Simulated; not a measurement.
## Run report: SiC, geometry relaxation (part 3 of 3)

Continued. System: SiC (slab, 20 atoms in the cell). Method: DFT r2SCAN, scalar-relativistic, plane waves, PAW, no spin polarisation; cutoff 500 eV, 5×6×1 k-mesh, Gaussian smearing of 0.05 eV. The structure derives from an entry of the Crystallography Open Database. The input holds or restrains some coordinates. It belongs to a series of runs on one base structure; here: upper atoms moved at random (sigma 0.25 Å), then relaxed.

Geometry of the input (Å; fractional positions):
```
6.1607  0.0000  0.0000
0.0000  4.3563  0.0000
0.0000  0.0000  21.1607
Si 0.2500  0.5000  0.3544
Si 0.7500  0.5000  0.3544
C  0.5000  0.2500  0.3544
C  0.0000  0.2500  0.3544
Si 0.5000  0.0000  0.4272
Si 0.0000  0.0000  0.4272
C  0.7500  0.7500  0.4272
C  0.2500  0.7500  0.4272
Si 0.7557  0.4956  0.5012
Si 0.2555  0.4873  0.4970
C  -0.0111  0.2434  0.5014
C  0.4926  0.2425  0.5020
Si -0.0682  0.0568  0.5718
Si 0.4808  0.0410  0.5895
C  0.2683  0.8258  0.5695
C  0.7116  0.7468  0.5814
Si 0.2467  0.4471  0.6173
Si 0.7241  0.4186  0.6567
C  0.4677  0.3536  0.6433
C  0.0109  0.1829  0.6454
```

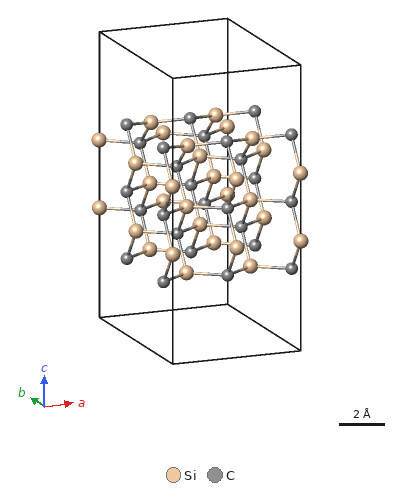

**Figure 1.** The geometry at step 4 of the log (ball-and-stick view of the 1 × 2 repeat of the cell, with the vacuum cut short, seen slightly off an axis).

## Log, continued
```
SCF iter   1: F=—  HF=-8901.159142 eV  |F-HF|=—  |Δ(HF+E_count)|=         —  Δρ=1.26e-6  dr2=2.82e-8  dr2_τ=4.51e-10  ethr=3.52e-11  p=-0.025 e·Å  D=-7.96e-3 V/Å  ΔV_dip=0.17 eV  dr2_dipole=1.02e-8  V_vac-E_F(+/−)=5.20/5.03 eV  ⟨swp⟩=1.1  Hψ=2564  notcnv=0
efield: sawtooth ramp at fractional position 0.9856 (kept from the solve that this one continues, or follows in the run), width 0.0400; the density the first Hamiltonian is built on has a dipole p = -0.025 e·Å; the dipole correction subtracts the counter field D = -7.96e-3 V/Å, which shifts the + side's vacuum level by +0.17 eV against the − side's; the planar-averaged density in the ramp window peaks in size at 1.1e-7 e/Å³
preconditioner: auto → LDOS  [insulator: Δε(μ)=0.119 eV  Ē_g=11.358 eV  σ=0.050 eV  W_gap=0.90  n_scr=72 (ndim 8)  ℏωp=13.9 eV  f_vac=0.538  D(μ)=0.54/eV (n_scr^D=2)  ε∞_Penn≈2.5  β→1.0]
SCF iter   2: F=-8901.159142 eV  HF=-8901.159142 eV  |F-HF|=5.02e-9  |Δ(HF+E_count)|=   2.93e-9  Δρ=5.82e-7  dr2=5.40e-9  dr2_τ=2.13e-10  ethr=3.52e-11  p=-0.025 e·Å  D=-7.97e-3 V/Å  ΔV_dip=0.17 eV  dr2_dipole=1.67e-9  V_vac-E_F(+/−)=5.20/5.03 eV  ⟨swp⟩=13.2  Hψ=7367  notcnv=0
SCF 7 converged in 2 iterations: F = -8901.159142 eV  dr2 = 5.40e-9
WARN: The output density's exchange-correlation potential varies sharply where the density is thin. Do not read a vacuum level from v_tot or v_xc, or from such a field of the output density. On a cell that repeats whose density bears no net charge and no dipole along the vacuum's axis use v_es (v_loc + v_h of the components); under efield.dipole_correction with no amplitude use v_es + v_field, which holds any external_charges[].barrier, or the levels of the report's work_function block, which leave it out; under a non-zero efield.amplitude the vacuum is tilted and has no level; on a cell that repeats and bears such a dipole with no correction it is tilted too, and efield.dipole_correction with no amplitude gives each side of its ramp a level where efield: is served; in a cell that repeats whose density bears a net charge (total_charge, or a fill off its count) it is curved and has none; of a slab under crystal.periodic whose density bears no net charge use v_es, which has a level on each side, short of where the two are joined; of another it falls or rises all the way out and has none; of a slab beside external_charges read slab_vacuum_level instead, which it has where they leave it neutral. The grid or the basis barely resolves most such structure, and the values can differ between equally converged runs; as a rule a tighter scf.convergence.dr2_threshold does not remove it. Where the density itself ripples (under the LDA too) a higher basis.ecutwfc lessens it. The files hold the spikes' plane waves up to the density's cutoff. Files: v_tot_of_output_density and the like, and their columns of v_z.tsv (output.write_potential); v_xc_of_output_density and the like, and their columns of v_comp_z.tsv (output.write_potential_components). Measured: with its Gaussian average of σ = 0.25 Å subtracted twice, the exchange-correlation potential is over 0.1 eV at 430 of the grid points where the equally averaged density (valence and model cores) is under 1e-3 e/Å³, and 0.228 eV at the most among them, at an averaged density of 8.3e-4 e/Å³. The input density's (outcome.potential() and, of a run that writes arrays, v_tot and v_xc) is over 0.1 eV, so measured, at 375 points of its own thin density, 0.369 eV at the most. See output.write_potential in the manual, Limitations
SCF converged after 2 iterations
Free energy (F): -8901.159142 eV
Harris-Foulkes:  -8901.159142 eV  (|F-HF|=5.02e-9)
Internal energy: -8901.158462 eV  (E = F + TS)
E sigma→0 (E₀):  -8901.158802 eV
Entropy (-TS):   -0.000679 eV (-0.034 meV/atom)
Fermi energy:    0.480971 eV
Dipole field:    D = -0.008001 V/Å  (p = -0.025110 e·Å, saw-weighted, corrected)
Work function:   Φ+ = 5.2004 eV   Φ− = 5.0311 eV
Levels:          The Fermi level and band energies are counted from a zero that moves with the ramp; work functions are not
--- Per-component energies (eV) ---
  E_band       = -498.191823
  E_kinetic    = 1331.831358
  E_local      = -32270.662186  (includes V_loc(G=0)·N_el)
  E_nonlocal   = 504.212394
  E_hartree    = 15568.835650
  E_xc         = -1000.073242
  E_vxc        = -1169.446230  (∫ρ·V_xc dr)
  E_paw        = -6200.449798  (= ΣΔE_a)
  E_vpaw       = -88.445990  (= ΣTr[D̂ρ^β])
  E_aug_tail   = 0.000083  (compensation charges beyond the density's cutoff)
  E_vtau       = 56.733493  (kinetic-family band-sum trace: ∫τ·v_τ [+ j·A + Jᵃ·Aᵃ] dr)
  E_efield     = 0.000100  (sawtooth field / dipole correction)
  E_vefield    = -0.086262  (∫n·V_field dr)
  E_ewald      = 13166.159246
  E_core_change = -1.012067  (= ΣΔE_core)
  E_smearing   = -0.000679  (= −TS)
  E_closure    = 0.000000  (closes the sum)
  Σ components = -8901.159142   (vs F -8901.159142, Δ=0.00e0)
--- Forces (eV/Å), atoms counted from 1 ---
  atom   1  Si    -0.00008874    -3.24805538     1.88942139
  atom   2  Si    -0.00010806    -3.24805301     1.88944875
  atom   3  C      0.00007871     2.10457558    -0.55346587
  atom   4  C      0.00008590     2.10455920    -0.55343777
  atom   5  Si    -0.00031250     0.32021244    -0.91643360
  atom   6  Si    -0.00034909     0.32020180    -0.91644455
  atom   7  C     -0.00027954     0.82321374    -0.41911644
  atom   8  C     -0.00029642     0.82327107    -0.41924526
  atom   9  Si     0.00000001     0.00271068     0.00199091
  atom  10  Si     0.00003138     0.00251922     0.00211915
  atom  11  C      0.00017822    -0.00022302    -0.00290271
  atom  12  C      0.00033459    -0.00039744    -0.00274187
  atom  13  Si     0.00011912    -0.00257646     0.00413085
  atom  14  Si    -0.00009646    -0.00268473     0.00366696
  atom  15  C     -0.00007878    -0.00033395    -0.00263426
  atom  16  C     -0.00014497    -0.00070557    -0.00280091
  atom  17  Si     0.00057789    -0.00029391     0.00018216
  atom  18  Si     0.00037041     0.00006643     0.00022061
  atom  19  C      0.00016494     0.00089626    -0.00063941
  atom  20  C     -0.00018363     0.00109942    -0.00121704
  max |Σ_I F_I| component: 1.01e-4 eV/Å
--- Band table (eV; the first three rows and the last of 16) ---
  k-point 0: bands = ["-16.3165", "-15.0553", "-13.3518", "-13.1122", "-13.0749", "-12.3982", "-11.8910", "-11.6690", "-11.2814", "-10.8345", "-8.2507", "-8.1307", "-7.4399", "-7.2109", "-7.1815", "-6.5645", "-6.5516", "-5.8989", "-5.5628", "-5.0606", "-4.9177", "-4.4855", "-4.2969", "-3.9606", "-3.6684", "-3.5917", "-3.4981", "-3.2439", "-2.9626", "-2.9016", "-2.8175", "-2.7525", "-2.7173", "-1.6753", "-0.8842", "-0.5966", "-0.4247", "-0.3237", "-0.1567", "0.2530", "0.5340", "0.6590", "1.6285", "2.1775", "2.2855", "3.4499", "3.6195", "3.7937", "4.5547", "5.0012", "5.0254", "5.7323", "5.7687", "5.8011", "6.1997", "6.2507", "6.9005", "6.9775", "7.1636", "7.3551"]
  k-point 1: bands = ["-16.1324", "-14.8893", "-13.2428", "-13.0104", "-13.0037", "-12.3137", "-12.2617", "-11.8128", "-11.7319", "-10.7789", "-8.0390", "-7.8392", "-7.7934", "-7.5259", "-7.4189", "-7.2682", "-7.0678", "-6.6652", "-4.7772", "-4.6225", "-4.3214", "-4.2910", "-4.1960", "-4.0887", "-3.8698", "-3.7300", "-3.5277", "-3.3568", "-2.7227", "-2.7125", "-2.6213", "-2.5051", "-2.3297", "-1.6835", "-1.0756", "-0.7247", "-0.5174", "-0.4169", "-0.1768", "0.3275", "0.6386", "1.0033", "1.6536", "2.4262", "3.0915", "3.3626", "3.6553", "4.0607", "4.4088", "5.2073", "5.3110", "5.9288", "5.9950", "6.2810", "6.3042", "6.3095", "6.7385", "6.8815", "7.0440", "7.4360"]
  k-point 2: bands = ["-15.5881", "-14.4139", "-13.5148", "-12.9868", "-12.9620", "-12.7748", "-12.3831", "-12.1228", "-11.6411", "-10.6514", "-8.8510", "-8.3876", "-7.9892", "-7.9499", "-7.8416", "-7.6905", "-7.4297", "-6.0805", "-5.3808", "-4.7424", "-4.6052", "-4.3607", "-4.1801", "-3.7316", "-3.1622", "-3.1269", "-3.0501", "-2.6587", "-2.5793", "-2.5072", "-2.4339", "-2.2728", "-2.0776", "-1.8129", "-1.5704", "-0.8441", "-0.6947", "-0.2811", "-0.0485", "0.4065", "0.8145", "1.3547", "1.7626", "2.8000", "3.5515", "4.2779", "4.6783", "4.7938", "5.2640", "5.4025", "5.7225", "6.2205", "6.2715", "6.3073", "6.5493", "6.6498", "6.9857", "7.2660", "7.4647", "7.7328"]
  k-point 15: bands = ["-15.6027", "-14.9599", "-14.3755", "-13.7587", "-12.5374", "-12.0404", "-11.9845", "-11.8443", "-11.3825", "-11.0902", "-8.0390", "-7.6410", "-7.5163", "-7.4345", "-6.7641", "-6.5283", "-5.9029", "-5.3839", "-5.3018", "-5.0430", "-5.0414", "-4.7686", "-4.4332", "-4.2759", "-4.1533", "-3.6958", "-3.5876", "-3.5015", "-3.2489", "-3.0841", "-3.0737", "-2.7656", "-2.3894", "-2.2600", "-2.1994", "-1.9019", "-0.6740", "-0.5584", "-0.2017", "-0.1841", "1.3218", "1.5195", "2.2888", "2.8887", "3.8336", "4.1789", "4.3012", "4.6644", "5.2880", "5.3507", "5.5711", "5.9820", "6.0168", "6.3457", "6.5969", "6.7480", "6.9030", "7.0269", "7.2114", "7.3690"]
--- Relaxed structure (6 steps of the walk, 6 accepted, 0 SCFs on fresh bases) ---
  F+E_penalty+E_count = -8901.15914153 eV   max|allowed force component| = 4.119e-3 eV/Å
  atoms:
    - { symbol: Si, position: [0.24999999999999997, 0.5, 0.3544302111] }
    - { symbol: Si, position: [0.7499999999999999, 0.5, 0.3544302111] }
    - { symbol: C, position: [0.49999999999999994, 0.25, 0.3544302111] }
    - { symbol: C, position: [0.0, 0.25, 0.3544302111] }
    - { symbol: Si, position: [0.49999999999999994, 0.0, 0.4272151056] }
    - { symbol: Si, position: [0.0, 0.0, 0.4272151056] }
    - { symbol: C, position: [0.7499999999999999, 0.7500000000000001, 0.4272151056] }
    - { symbol: C, position: [0.24999999999999997, 0.7500000000000001, 0.4272151056] }
    - { symbol: Si, position: [0.74998415078034, 0.49168121746457344, 0.49921943421068565] }
    - { symbol: Si, position: [0.2499843563162898, 0.49168245852165127, 0.4992188226630886] }
    - { symbol: C, position: [-1.6171824407346813e-5, 0.24367702084577134, 0.5006532170005888] }
    - { symbol: C, position: [0.499982776195721, 0.24367751851807185, 0.5006529207343292] }
    - { symbol: Si, position: [-2.4620853878755393e-5, -0.0034536874144992834, 0.5755882464979019] }
    - { symbol: Si, position: [0.49997514986150954, -0.0034540794780593387, 0.5755890685705036] }
    - { symbol: C, position: [0.24997487831536566, 0.7518248158961731, 0.5733371430999319] }
    - { symbol: C, position: [0.74997658221986, 0.7518270909112839, 0.5733384270283232] }
    - { symbol: Si, position: [0.2499609404772925, 0.4470557228524671, 0.6341463488333328] }
    - { symbol: Si, position: [0.7499657185595883, 0.447047838888032, 0.6341464946771777] }
    - { symbol: C, position: [0.4999626232478891, 0.25341789623141725, 0.6454405669761214] }
    - { symbol: C, position: [-3.3705849591031116e-5, 0.25340660053808955, 0.645443648385583] }
```

## Trajectory as extended XYZ (Å, eV, eV/Å), 6 frames, from step=1 to step=6
```
20
Lattice="6.1607 0.0000 0.0000 0.0000 4.3563 0.0000 0.0000 0.0000 21.1607" Properties=species:S:1:pos:R:3:forces:R:3 step=1 energy=-8892.41813
Si    1.5402    2.1781    7.5000   -0.0406  -3.1662   1.7774
Si    4.6205    2.1781    7.5000    0.0361  -3.1702   1.9782
C     3.0804    1.0891    7.5000   -0.0458   2.0738  -0.4225
C     0.0000    1.0891    7.5000    0.0272   2.0237  -0.3890
Si    3.0804    0.0000    9.0402    0.0651   0.3419  -0.0905
Si    0.0000    0.0000    9.0402   -0.3494   0.1589  -1.2558
C     4.6205    3.2672    9.0402    0.2040   0.9191  -0.0911
C     1.5402    3.2672    9.0402   -0.2281   0.8399  -0.9028
Si    4.6554    2.1588   10.6066   -3.4484   1.3598   0.1709
Si    1.5740    2.1229   10.5177   -0.3438   1.6125   0.6098
C    -0.0685    1.0604   10.6108    1.1631   2.0645  -2.2828
C     3.0349    1.0566   10.6220    1.7989   0.4539  -0.1457
Si   -0.4202    0.2476   12.1006    1.6444  -5.4042   1.1157
Si    2.9621    0.1787   12.4746    4.1859  -1.1667  -3.0191
C     1.6527    3.5974   12.0509   -6.7750  -6.1060  -0.3683
C     4.3840    3.2533   12.3037    2.3652   1.0263  -0.4616
Si    1.5196    1.9478   13.0615  -10.5908   5.1634  -0.8633
Si    4.4608    1.8236   13.8957    5.9904   2.3441  -1.9773
C     2.8816    1.5404   13.6120    5.2698  -5.3708   4.4402
C     0.0669    0.7969   13.6572   -0.9284   4.0024   2.1778
20
Lattice="6.1607 0.0000 0.0000 0.0000 4.3563 0.0000 0.0000 0.0000 21.1607" Properties=species:S:1:pos:R:3:forces:R:3 step=2 energy=-8897.86166
Si    1.5402    2.1781    7.5000   -0.0408  -3.1932   1.8623
Si    4.6205    2.1781    7.5000    0.0075  -3.1844   2.0206
C     3.0804    1.0891    7.5000   -0.0279   2.1492  -0.5431
C     0.0000    1.0891    7.5000    0.0413   2.0819  -0.5180
Si    3.0804    0.0000    9.0402   -0.0007   0.4000  -0.4361
Si    0.0000    0.0000    9.0402   -0.3254   0.4452  -0.8459
C     4.6205    3.2672    9.0402   -0.0576   1.0288  -0.2726
C     1.5402    3.2672    9.0402   -0.1236   1.0622  -0.8678
Si    4.5923    2.1788   10.6060   -1.4220   0.5908   0.3158
Si    1.5663    2.1567   10.5410   -0.8251   0.9177   0.5563
C    -0.0723    1.1079   10.5991    0.7901   0.8573  -1.0595
C     3.0375    1.0766   10.5957    0.7887  -0.1462   0.4153
Si   -0.2574    0.1485   12.1118    1.9968  -3.7329   0.7006
Si    2.9461    0.1018   12.3693    2.7944  -0.9077  -2.1530
C     1.5399    3.4504   12.1075   -4.0065  -2.7788  -0.4226
C     4.4759    3.2920   12.2480    0.9149   0.2006  -0.0317
Si    1.4545    1.9331   13.2029   -4.7648   3.0977   0.9289
Si    4.5626    1.8762   13.7406    2.8843   1.7107  -2.4432
C     2.9402    1.4360   13.6161    2.5739  -3.7716   1.8926
C     0.0176    0.8677   13.7189   -1.1981   3.1749   0.8963
20
Lattice="6.1607 0.0000 0.0000 0.0000 4.3563 0.0000 0.0000 0.0000 21.1607" Properties=species:S:1:pos:R:3:forces:R:3 step=3 energy=-8900.60350
Si    1.5402    2.1781    7.5000   -0.0252  -3.2557   1.8620
Si    4.6205    2.1781    7.5000   -0.0574  -3.2439   1.9982
C     3.0804    1.0891    7.5000    0.0078   2.1385  -0.5811
C     0.0000    1.0891    7.5000    0.0583   2.0942  -0.5580
Si    3.0804    0.0000    9.0402   -0.0375   0.5626  -0.7390
Si    0.0000    0.0000    9.0402   -0.2935   0.6470  -0.7220
C     4.6205    3.2672    9.0402   -0.1808   0.9525  -0.0804
C     1.5402    3.2672    9.0402   -0.0611   1.0612  -0.5204
Si    4.5621    2.1815   10.6197   -0.0612  -0.0313  -0.2534
Si    1.5349    2.1784   10.5683   -0.6958  -0.1417  -0.0499
C    -0.0626    1.1121   10.5999    0.5068  -0.0493  -0.1271
C     3.0386    1.0779   10.6019    0.1117  -0.2108   0.3273
Si   -0.1106    0.0235   12.1365    0.0294  -0.0676   0.5820
Si    2.9722    0.0357   12.2622    1.1153   0.1946  -0.4355
C     1.4475    3.3675   12.1178   -0.4107  -1.0679  -0.0452
C     4.5298    3.2990   12.2199    0.3429  -0.0266  -0.2061
Si    1.4063    1.9873   13.3469   -0.2290   0.5290   0.8755
Si    4.6150    1.9459   13.5673   -0.5900   0.8471  -1.3403
C     2.9834    1.3202   13.6153    0.2731  -1.7515   0.4126
C    -0.0539    1.0094   13.7367    0.1965   0.8187  -0.4040
20
Lattice="6.1607 0.0000 0.0000 0.0000 4.3563 0.0000 0.0000 0.0000 21.1607" Properties=species:S:1:pos:R:3:forces:R:3 step=4 energy=-8901.14211
Si    1.5402    2.1781    7.5000   -0.0097  -3.2489   1.8792
Si    4.6205    2.1781    7.5000   -0.0121  -3.2465   1.9057
C     3.0804    1.0891    7.5000    0.0048   2.1095  -0.5524
C     0.0000    1.0891    7.5000    0.0137   2.1007  -0.5505
Si    3.0804    0.0000    9.0402   -0.0145   0.3840  -0.8332
Si    0.0000    0.0000    9.0402   -0.0633   0.3845  -0.8658
C     4.6205    3.2672    9.0402   -0.0440   0.8398  -0.3481
C     1.5402    3.2672    9.0402   -0.0175   0.8695  -0.4391
Si    4.6067    2.1473   10.5728   -0.0035   0.0368   0.0351
Si    1.5347    2.1481   10.5626   -0.0667  -0.0227   0.1201
C    -0.0133    1.0722   10.5953    0.0743  -0.0518  -0.0391
C     3.0693    1.0630   10.6009    0.0373  -0.0537  -0.0173
Si   -0.0203   -0.0033   12.1737    0.0248   0.0104   0.2158
Si    3.0615   -0.0122   12.2002    0.1040   0.1302  -0.0831
C     1.5177    3.2905   12.1351    0.0246  -0.1464  -0.0733
C     4.6075    3.2796   12.1551   -0.0167  -0.0030  -0.1579
Si    1.5134    1.9633   13.4190   -0.0146  -0.0571   0.0854
Si    4.6174    1.9501   13.4466   -0.0950   0.0683  -0.1699
C     3.0593    1.1393   13.6545    0.0450  -0.2335   0.0621
C    -0.0120    1.0894   13.6848    0.0286   0.1301  -0.1707
20
Lattice="6.1607 0.0000 0.0000 0.0000 4.3563 0.0000 0.0000 0.0000 21.1607" Properties=species:S:1:pos:R:3:forces:R:3 step=5 energy=-8901.15902
Si    1.5402    2.1781    7.5000   -0.0010  -3.2482   1.8895
Si    4.6205    2.1781    7.5000   -0.0012  -3.2481   1.8899
C     3.0804    1.0891    7.5000    0.0009   2.1053  -0.5552
C     0.0000    1.0891    7.5000    0.0010   2.1051  -0.5548
Si    3.0804    0.0000    9.0402   -0.0033   0.3167  -0.9204
Si    0.0000    0.0000    9.0402   -0.0043   0.3167  -0.9207
C     4.6205    3.2672    9.0402   -0.0033   0.8267  -0.4210
C     1.5402    3.2672    9.0402   -0.0035   0.8268  -0.4221
Si    4.6193    2.1422   10.5638    0.0016   0.0026   0.0007
Si    1.5390    2.1421   10.5636    0.0020   0.0031   0.0009
C    -0.0012    1.0617   10.5933    0.0012   0.0056   0.0316
C     3.0793    1.0616   10.5933   -0.0005   0.0037   0.0342
Si   -0.0019   -0.0139   12.1814    0.0005  -0.0009  -0.0268
Si    3.0785   -0.0140   12.1818    0.0012   0.0006  -0.0331
C     1.5382    3.2763   12.1320    0.0015  -0.0089   0.0138
C     4.6187    3.2763   12.1324    0.0014  -0.0091   0.0109
Si    1.5376    1.9492   13.4197    0.0039  -0.0081  -0.0039
Si    4.6185    1.9492   13.4202   -0.0016  -0.0094  -0.0080
C     3.0780    1.1053   13.6590    0.0021   0.0083   0.0001
C    -0.0023    1.1045   13.6597    0.0011   0.0117  -0.0057
20
Lattice="6.1607 0.0000 0.0000 0.0000 4.3563 0.0000 0.0000 0.0000 21.1607" Properties=species:S:1:pos:R:3:forces:R:3 step=6 energy=-8901.15914
Si    1.5402    2.1781    7.5000   -0.0001  -3.2480   1.8894
Si    4.6205    2.1781    7.5000   -0.0001  -3.2480   1.8894
C     3.0804    1.0891    7.5000    0.0001   2.1046  -0.5535
C     0.0000    1.0891    7.5000    0.0001   2.1045  -0.5534
Si    3.0804    0.0000    9.0402   -0.0003   0.3202  -0.9165
Si    0.0000    0.0000    9.0402   -0.0003   0.3202  -0.9165
C     4.6205    3.2672    9.0402   -0.0003   0.8232  -0.4191
C     1.5402    3.2672    9.0402   -0.0003   0.8233  -0.4192
Si    4.6204    2.1419   10.5638    0.0000   0.0027   0.0019
Si    1.5401    2.1419   10.5638    0.0000   0.0025   0.0021
C    -0.0001    1.0615   10.5942    0.0002  -0.0003  -0.0028
C     3.0803    1.0615   10.5942    0.0003  -0.0004  -0.0027
Si   -0.0002   -0.0150   12.1799    0.0001  -0.0025   0.0041
Si    3.0802   -0.0150   12.1799   -0.0001  -0.0026   0.0037
C     1.5400    3.2752   12.1322   -0.0001  -0.0003  -0.0026
C     4.6204    3.2752   12.1323   -0.0001  -0.0007  -0.0028
Si    1.5399    1.9475   13.4190    0.0006  -0.0003   0.0002
Si    4.6203    1.9475   13.4190    0.0004   0.0000   0.0002
C     3.0801    1.1040   13.6580    0.0002   0.0009  -0.0007
C    -0.0002    1.1039   13.6581   -0.0002   0.0011  -0.0013
```

## Summary

| quantity | value |
| --- | --- |
| outcome | converged under the restraints of the input |
| electrons treated | 80 |
| free energy | −8901.1591 eV |
| vacuum level above the Fermi level, top face | 5.20 eV |
| vacuum level above the Fermi level, bottom face | 5.03 eV |
| Fermi energy | 0.481 eV |
| gap on the k-point mesh | 0.12 eV |
| final volume | 567.91 Å³ |
| vacuum level above the Fermi level (upper face) | 5.20 eV |
| largest force (length of the vector) at the end, held atoms and coordinates included | 3.758 eV/Å |
| hardware | 4 threads of Intel Xeon @ 2.50GHz (Skylake/Cascade Lake), 192 GiB of memory available, shared host |
| wall time | 5.8 min (CPU time 22 min) |
| peak memory | 2.4 GiB |

Warnings of the run: the exchange-correlation potential is rough where the density is thin.
